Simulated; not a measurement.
**Single-point calculation, with input and output: AlNi**

The run: single-point calculation of AlNi (I4/mmm, 4 atoms in the cell). Method and program: DFT, PBE, plane waves, PAW, spin-polarised.

The structure derives from an entry of the Crystallography Open Database. Some settings of this run were made unusual or wrong on purpose. Figures and captions count atoms from 1; the log counts them from 0 in places.

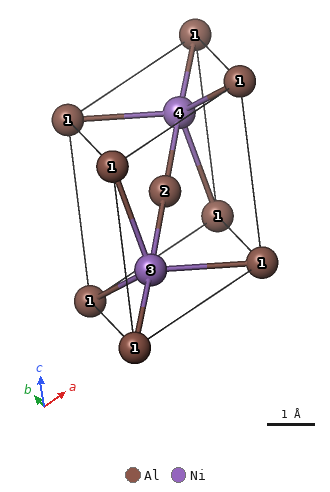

The structure (ball-and-stick view of the cell of the calculation, seen slightly off an axis; atoms are numbered from 1 in the order of the input). Near neighbours in the crystal (not all of them lie inside the picture): Al has 8 Ni at 2.48 to 2.53 Å; Ni has 8 Al at 2.48 to 2.53 Å and 6 Ni at 2.80 to 2.98 Å.

### Input file
```yaml
crystal:
  lattice:
    - [-2.893083528, 0.0, -2.893083528]
    - [0.0, -2.893083528, -2.893083528]
    - [-2.893083528, -2.893083528, 0.0]
  atoms:
    - { symbol: Al, position: [0.0, 0.0, 0.0] }
    - { symbol: Al, position: [0.5, 0.5, 0.5] }
    - { symbol: Ni, position: [0.2577771692, 0.2577771692, 0.2422228308] }
    - { symbol: Ni, position: [0.7422228308, 0.7422228308, 0.7577771692] }
basis:
  ecutwfc: 420
kpoints:
  mp_grid: { grid: [18, 18, 18] }
hamiltonian:
  xc: pbe
scf:
  occupations: { method: gaussian, width: 0.15 }
  max_iter: 60
output:
  forces: true
  eigenvalues: true
  stress: true
magnetization:
  spin_polarized: true
  initial_magnetization: 7
```

Launched with:
```bash
dft run input.yaml --threads 2 --pin off --max-ram 5120MiB --backend cpu --events-out ev --progress --plain --runs-dir out
```

### Output
```
Warning: where an SCF of this run starts from atoms to list the orders of its open shells, Al (sites 0, 1, from 0) starts with 1.00 μB on its 3p shell, in the place of the 1.75 μB that the deck gives it: its open shells can hold no more by Hund's first rule. To start from spheres of the given moment, type scf.initial_density.shell_occupations: []
Engine: dft, aarch64-unknown-linux-gnu
Pseudopotentials: kind: paw
Pseudopotential: Al, paw, valence charge 3, recommended cutoff 420 eV (normal), Al.paw
Pseudopotential: Ni, paw, valence charge 18, recommended cutoff 420 eV (normal), Ni.paw
Functional definition: PBE
  parameter kappa = 0.804
  parameter beta = 0.06672455060314922
  exchange = pbe_x(kappa = kappa, mu = beta*pi^2/3)
  correlation = pbe_c(beta = beta)
Crystal: 4 atoms, lattice volume = 48.430 Å³
Basis set: ecut = 420 eV, 941 PW (Γ), exchange–correlation on 60×60×60 points (8 copies of the dense FFT grid, shifted against one another)
Bands: 30, of which v1, the nominal top of the filled ones, is band 21 counted from 1 (20 counted from 0)
Symmetry: 16 space group operations
Space group: I4/mmm (ITA 139), of the structure as read, at distance tolerance 3.6e-5 Å
Magnetic group: BNS 139.531 (UNI 1191), of the structure as read, at distance tolerance 3.6e-5 Å
k-points: 480 of 5832
Non-local potential: Al, projectors of the file, l = 0: 2, l = 1: 2, l = 2: 1
Non-local potential: Ni, projectors of the file, l = 0: 3, l = 1: 2, l = 2: 3, l = 3: 1
PAW form: soft (Blöchl's): semilocal exchange-correlation on the pseudo side does not see the compensation charge
PAW one-centre angular grid: Al, 110 points (default); XC on 64 Gauss nodes
PAW one-centre angular grid: Ni, 590 points (default); XC on 64 Gauss nodes
Initial density: superposition of atomic densities (chi_scale 0.1, normalization cell)
Starting moments: Σ|m| = 7 μB on 4 of 4 sites
Initial wavefunctions: pseudopotential atomic-orbital guess
Functional: x = pbe(κ = 0.804, μ = 0.2195149727645171), c = pbe(β = 0.06672455060314922)
SCF iter   1: F=—  HF=-12742.228241 eV  |F-HF|=—  |Δ(HF+E_count)|=         —  Δρ=9.50e-2 (↑2.34e-2 ↓9.50e-2)  dr2=3.90e0  dr2_m=9.08e-1  M=7.000 μB ∫|m|=7.000 μB  β_m=0.30  ethr=3.10e-3  ⟨swp⟩=6.3  Hψ=122692  notcnv=0
Mixer restart at iter 1: flushing history
preconditioner: auto → Kerker (q_TF=auto, 2.664 Å⁻¹)  [metal: Δε(μ)=0.001 eV  Ē_g=8.173 eV  σ=0.150 eV  W_gap=0.00  n_scr=14 (ndim 8)  ℏωp=27.2 eV  f_vac=0.000  D(μ)=7.78/eV (n_scr^D=136)]
spin=Collinear: Kerker preconditioning applied to the charge; magnetization (m = ρ↑ − ρ↓) channel mixes plain (no charge-response kernel on spin).
SCF iter   2: F=—  HF=-12752.323158 eV  |F-HF|=—  |Δ(HF+E_count)|=         —  Δρ=2.07e-1 (↑1.26e-1 ↓2.07e-1)  dr2=2.96e0  dr2_m=1.22e1  M=0.655 μB ∫|m|=0.655 μB  β_m=0.30  ethr=3.10e-3  ⟨swp⟩=2.2  Hψ=54029  notcnv=0  defer=1695
Mixer restart at iter 2: flushing history
SCF iter   3: F=—  HF=-12754.615226 eV  |F-HF|=—  |Δ(HF+E_count)|=    2.29e0  Δρ=1.33e-1 (↑1.09e-1 ↓1.33e-1)  dr2=7.22e-1  dr2_m=6.48e0  M=0.498 μB ∫|m|=0.498 μB  β_m=0.63  ethr=3.10e-3  ⟨swp⟩=2.2  Hψ=51060  notcnv=0  defer=692
SCF iter   4: F=—  HF=-12758.456654 eV  |F-HF|=—  |Δ(HF+E_count)|=    3.84e0  Δρ=9.81e-2 (↑6.13e-2 ↓9.81e-2)  dr2=7.95e0  dr2_m=1.68e-1  M=0.063 μB ∫|m|=0.064 μB  β_m=0.48  ethr=1.72e-3  ⟨swp⟩=2.3  Hψ=58516  notcnv=0  defer=2101
SCF iter   5: F=—  HF=-12757.125997 eV  |F-HF|=—  |Δ(HF+E_count)|=    1.33e0  Δρ=8.51e-3 (↑8.14e-3 ↓8.51e-3)  dr2=1.98e-1  dr2_m=1.41e-3  M=0.013 μB ∫|m|=0.023 μB  β_m=0.73  ethr=1.72e-3  ⟨swp⟩=3.0  Hψ=64937  notcnv=0  defer=2092
SCF iter   6: F=—  HF=-12757.055651 eV  |F-HF|=—  |Δ(HF+E_count)|=   7.03e-2  Δρ=2.24e-3 (↑2.24e-3 ↓2.23e-3)  dr2=1.06e-2  dr2_m=4.55e-5  M=0.001 μB ∫|m|=0.003 μB  β_m=0.87  ethr=4.71e-4  ⟨swp⟩=2.7  Hψ=51292  notcnv=0  defer=2086
SCF iter   7: F=—  HF=-12757.060700 eV  |F-HF|=—  |Δ(HF+E_count)|=   5.05e-3  Δρ=4.60e-3 (↑4.60e-3 ↓4.51e-3)  dr2=2.35e-2  dr2_m=1.17e-6  M=0.000 μB ∫|m|=0.000 μB  β_m=0.87  ethr=2.53e-5  ⟨swp⟩=2.0  Hψ=40404  notcnv=0  defer=2095
SCF iter   8: F=—  HF=-12757.059017 eV  |F-HF|=—  |Δ(HF+E_count)|=   1.68e-3  Δρ=6.73e-4 (↑6.73e-4 ↓5.52e-4)  dr2=4.67e-4  dr2_m=2.37e-6  M=-0.000 μB ∫|m|=0.000 μB  β_m=0.93  ethr=2.53e-5  ⟨swp⟩=2.4  Hψ=45569  notcnv=0  defer=2094
SCF iter   9: F=—  HF=-12757.058953 eV  |F-HF|=—  |Δ(HF+E_count)|=   6.37e-5  Δρ=1.09e-4 (↑1.09e-4 ↓9.63e-5)  dr2=1.79e-5  dr2_m=3.14e-8  M=0.000 μB ∫|m|=0.000 μB  β_m=0.97  ethr=1.11e-6  ⟨swp⟩=2.1  Hψ=45539  notcnv=0  defer=2095
SCF iter  10: F=—  HF=-12757.058940 eV  |F-HF|=—  |Δ(HF+E_count)|=   1.28e-5  Δρ=6.24e-5 (↑6.24e-5 ↓5.81e-5)  dr2=5.61e-6  dr2_m=2.88e-9  M=0.000 μB ∫|m|=0.000 μB  β_m=0.98  ethr=4.27e-8  ⟨swp⟩=1.1  Hψ=29731  notcnv=0  defer=2095
SCF iter  11: F=—  HF=-12757.058940 eV  |F-HF|=—  |Δ(HF+E_count)|=   6.07e-7  Δρ=3.03e-6 (↑1.47e-6 ↓3.03e-6)  dr2=5.24e-9  dr2_m=6.66e-10  M=0.000 μB ∫|m|=0.000 μB  β_m=0.99  ethr=1.34e-8  ⟨swp⟩=2.0  Hψ=34287  notcnv=0  defer=2095
SCF iter  12: F=—  HF=-12757.058940 eV  |F-HF|=—  |Δ(HF+E_count)|=   5.20e-9  Δρ=1.62e-6 (↑1.37e-6 ↓1.62e-6)  dr2=3.17e-9  dr2_m=7.18e-12  M=0.000 μB ∫|m|=0.000 μB  β_m=1.00  ethr=1.25e-11  ⟨swp⟩=2.0  Hψ=48059  notcnv=0  defer=2095
SCF iter  13: F=-12757.058940 eV  HF=-12757.058940 eV  |F-HF|=2.55e-11  |Δ(HF+E_count)|=  1.46e-11  Δρ=1.53e-7 (↑1.53e-7 ↓1.47e-7)  dr2=2.79e-11  dr2_m=2.20e-14  M=-0.000 μB ∫|m|=0.000 μB  ethr=7.54e-12  ⟨swp⟩=7.3  Hψ=116782  notcnv=0
SCF 1 converged in 13 iterations: F = -12757.058940 eV  dr2 = 2.79e-11
  greatest PAW one-centre occupation: 1.001 electrons in one spin orbital (limit 2), on the Ni atom at site 3 (counted from 0), in its partial waves of l = 1
```

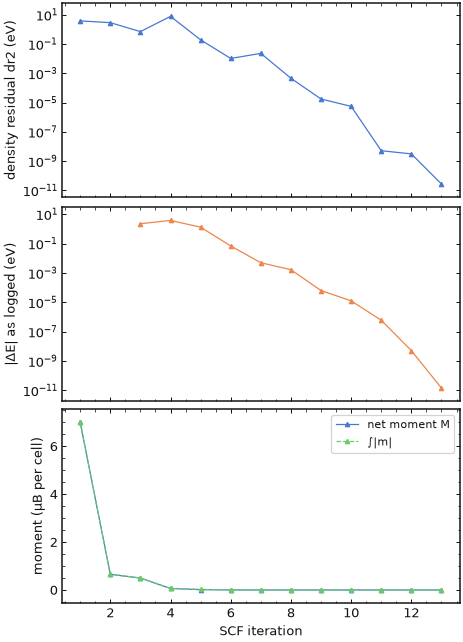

Convergence of the self-consistent field: density residual dr2, size of the energy change and magnetic moment against the SCF iteration. The residual falls unevenly and jumps up by a factor of two or more 2 times on the way down. The net moment goes from 7.0 to 0.0 μB per cell, and ∫|m| falls to zero.

```
WARN: the starting moments were not kept: the SCF closed with an absolute magnetisation of 1.4e-7 μB, where they sum to 7 μB in size (4 sites). That is at most 0.1 of that sum. Measured as dr2_m measures the in/out step, that magnetisation stands 5.7e-15 eV from none, at or under the dr2_threshold of 1.0e-7 eV: it is no larger than a step whose dr2_m would equal this threshold. The system may hold no moment; this SCF shows only that its start led to no more than that. To try another start: raise the starting moments (crystal.atoms[].spin, magnetization.per_species, magnetization.initial_magnetization, or on a non-collinear deck that types none of these the spinor_matrix: blocks that start its atoms; where the total moment is fixed, keep their sum and leave initial_magnetization as it is; typed ones take the place of any that the run laid by itself, positive ones on a crystal's lanthanoids without a Hubbard term where scf.initial_density.shell_occupations: [] is typed) or, if the notice of its spin-set hold's release reads "site moments contracting" or "site moments show no strong build", lengthen the hold (scf.mixing.spin_hold: { on: { confirm: 4 } }). Each may lead to a state that holds a moment. A second SCF, from the converged charge density, with the starting moments and any scf.initial_density.shell_occupations laid on it anew, would have followed, and was not run: the deck does not ask for one (magnetization.retry_lost_moments is false, the default). To let it run, set magnetization.retry_lost_moments: true and run the deck again, where that key's refused combinations let it; where memory then withholds it, that run's warning says so.
SCF converged after 13 iterations
Magnetization: -0.0000 μB (21.0000 up, 21.0000 down)
Absolute magnetization: 0.0000 μB (∫|ρ↑−ρ↓|, with the PAW one-centre terms)
Spin contamination: 0.0000 ħ² per cell (⟨S²⟩ above its minimum at these occupations)
Per-site moments (μB) at R_I (Å): [(-1.6455571956477258e-8, 1.0229073051899262), (-1.6455572072088967e-8, 1.0229073051899262), (-2.161386864300742e-8, 1.0229073051899262), (-2.1613868646318622e-8, 1.0229073051899262)]
Free energy (F): -12757.058940 eV
Harris-Foulkes:  -12757.058940 eV  (|F-HF|=2.55e-11)
Internal energy: -12757.040420 eV  (E = F + TS)
E sigma→0 (E₀):  -12757.049680 eV
Entropy (-TS):   -0.018520 eV (-4.630 meV/atom)
Fermi energy:    13.768673 eV
--- Per-component energies (eV) ---
  E_band       = -679.987228
  E_kinetic    = 621.218969
  E_local      = -8932.322369  (includes V_loc(G=0)·N_el)
  E_nonlocal   = 1295.521591
  E_hartree    = 3843.287802
  E_xc         = -252.167417
  E_vxc        = -280.743482  (∫ρ·V_xc dr)
  E_paw        = -4200.794540  (= ΣΔE_a)
  E_vpaw       = -1070.237879  (= ΣTr[D̂ρ^β])
  E_aug_tail   = 0.000956  (compensation charges beyond the density's cutoff)
  E_ewald      = -5131.785412
  E_smearing   = -0.018520  (= −TS)
  E_closure    = -0.000000  (closes the sum)
  Σ components = -12757.058940   (vs F -12757.058940, Δ=0.00e0)
--- Forces (eV/Å), atoms counted from 1 ---
  atom   1  Al     0.00000000    -0.00000000    -0.00000000
  atom   2  Al     0.00000000     0.00000000     0.00000000
  atom   3  Ni     0.00000000     0.00000000     0.26214207
  atom   4  Ni     0.00000000     0.00000000    -0.26214207
  max |Σ_I F_I| component: 5.55e-17 eV/Å
--- Stress (GPa, compression-positive) ---
        0.125027       0.000000      -0.000000
        0.000000       0.125027       0.000000
       -0.000000       0.000000       0.347073
  P = ⅓ Tr σ = 0.1990 GPa (1.990 kbar)
--- Band table (eV; the first three rows and the last of 960) ---
  k-point 0 ↑: bands = ["-89.5114", "-89.5074", "-49.9315", "-49.9315", "-49.9309", "-49.9140", "-49.9140", "-49.9115", "2.6995", "9.7248", "9.7248", "9.7301", "10.5944", "10.5956", "12.2507", "12.2640", "12.2640", "12.8066", "12.8119", "15.7480", "15.7528", "15.7528", "17.3590", "18.1666", "18.1666", "18.1701", "19.1990", "19.1990", "19.2238", "21.2926"]
  k-point 1 ↑: bands = ["-89.5114", "-89.5074", "-49.9314", "-49.9314", "-49.9308", "-49.9142", "-49.9142", "-49.9116", "2.7418", "9.6847", "9.7419", "9.7456", "10.5982", "10.5994", "12.2387", "12.2504", "12.2533", "12.7715", "12.7765", "15.3417", "15.7370", "15.7409", "17.2752", "18.2698", "18.2722", "18.6508", "19.0022", "19.0164", "19.1525", "21.4862"]
  k-point 2 ↑: bands = ["-89.5113", "-89.5075", "-49.9310", "-49.9310", "-49.9305", "-49.9146", "-49.9146", "-49.9120", "2.8684", "9.5567", "9.7928", "9.7964", "10.6094", "10.6107", "12.1968", "12.2152", "12.2209", "12.6728", "12.6773", "14.5029", "15.7079", "15.7134", "17.2787", "18.5395", "18.5647", "18.5726", "18.5865", "19.0011", "19.4239", "22.1069"]
  k-point 479 ↓: bands = ["-89.5100", "-89.5089", "-49.9348", "-49.9335", "-49.9335", "-49.9123", "-49.9123", "-49.9083", "6.8743", "7.0354", "8.5054", "10.4354", "10.8900", "10.8900", "11.0698", "11.5657", "11.5657", "11.7476", "11.7476", "12.3483", "12.7771", "13.1488", "15.2036", "16.1995", "21.9802", "23.6707", "23.6707", "24.5120", "24.5120", "25.8968"]
```

### What the run reported

| quantity | value |
| --- | --- |
| outcome | converged |
| space group (tolerance 0.01 Å) | I4/mmm (139) |
| electrons treated | 42 |
| free energy | −12757.0589 eV |
| Fermi energy | 13.769 eV |
| gap on the k-point mesh | none (metallic) |
| net moment of the cell | 0.00 μB |
| integrated absolute moment | 0.00 μB |
| pressure | 0.20 GPa |
| largest force (length of the vector) | 0.262 eV/Å |
| hardware | 2 threads of Arm Neoverse V2, 24 GiB of memory available, shared host |
| wall time | 42 s (CPU time 82 s) |
| peak memory | 1.1 GiB |

A setting was made wrong on purpose: a spin that needn't suit the system (`magnetization`). It hardly changed the energy here: the run converged to that of the sound run within 1 meV per atom. The program warns: starting moments were lost or changed.
